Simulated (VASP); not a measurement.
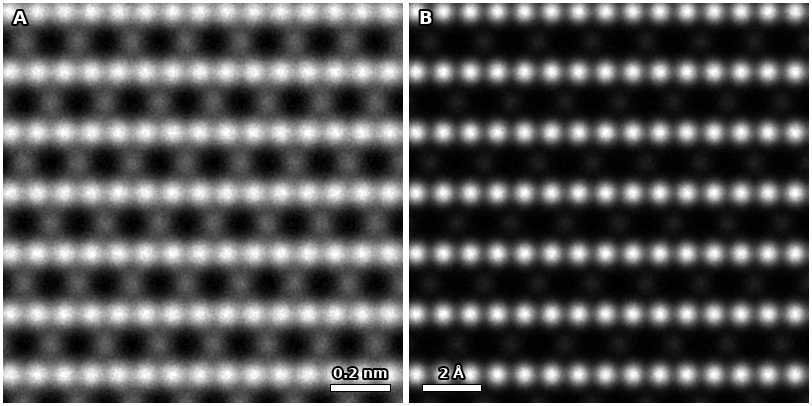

Two simulated images of the same area of Cu$_{2}$O (Pn-3m, No. 224) along [210], with a probe of 0.59 Å. One is incoherent Z contrast (Z^1.7 per atom), the other the projected potential of neutral atoms blurred by the probe (iDPC-like, thin sample). Brightness is counted from the darkest point of the image. Shot noise was added. Atomic positions: the geometry relaxed with VASP Kohn-Sham DFT of a periodic cell, AM05, VASP PAW PBE potentials, recommended (VASP).

Which panel is which, and how can one tell?

B is the Z-contrast image and A the potential image. The columns of 1 O per repeat reach about 11 % of the brightest peak (1 Cu) in B but about 37 % in A, mainly since the potential grows much more slowly with atomic number.

Timing: the AM05 cell relaxation behind this (6 atoms in its input) took 88 s (wall time) on one MPI rank of Intel Xeon 6975P-C (Granite Rapids). Launch command: `mpirun -np 1 vasp_std > vasp.out`. The host was shared with other jobs, which can slow a run.
